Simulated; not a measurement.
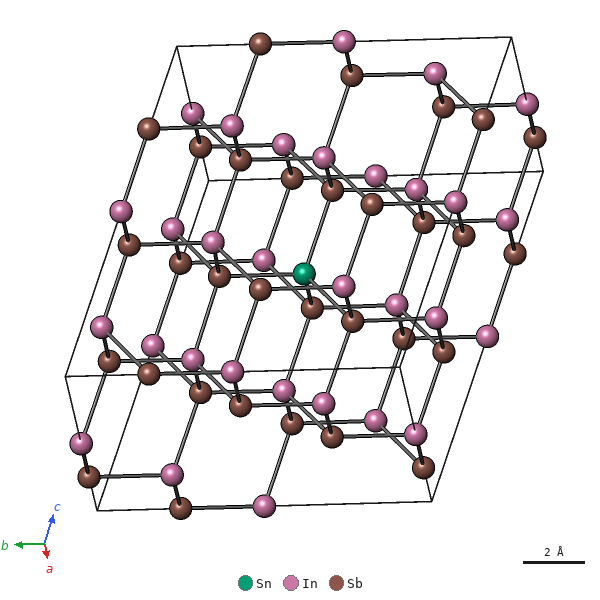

A ball-and-stick rendering, viewed from a general direction. The supercell is outlined; an atom on or near a face, edge or corner is repeated at each equivalent position. The host is InSb, in a cell of 32 sites, and the cell is neutral.

### How does this supercell depart from the perfect host?

Tin on an indium site (a substitutional impurity). It is bonded to four Sb in a tetrahedral arrangement at about 2.9 Å.

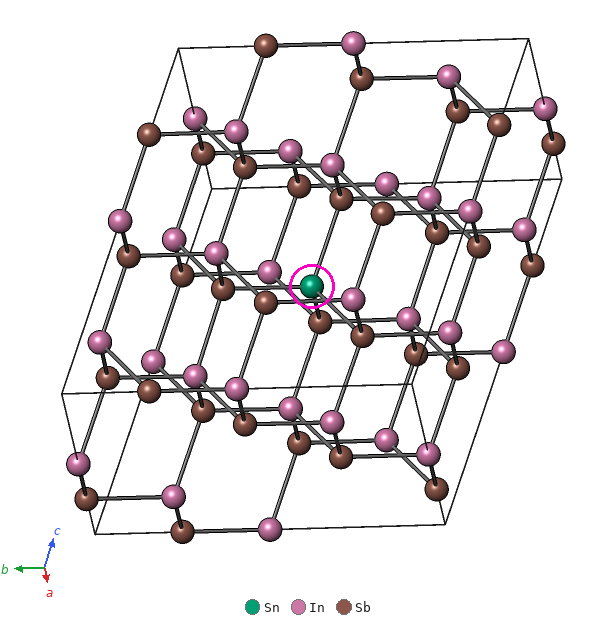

The same cell with a ring at the defect's site.

The atoms were relaxed in the host's cell with the program, DFT PBE, scalar-relativistic, plane waves, PAW.

Run time: the PBE relaxation behind this (32 atoms in its input) took 2.5 min of wall time on 4 threads of AMD EPYC 7B13 (Zen 3), with a peak memory of 5.1 GiB. The machine was shared, so the time is rough. The program was a development build.
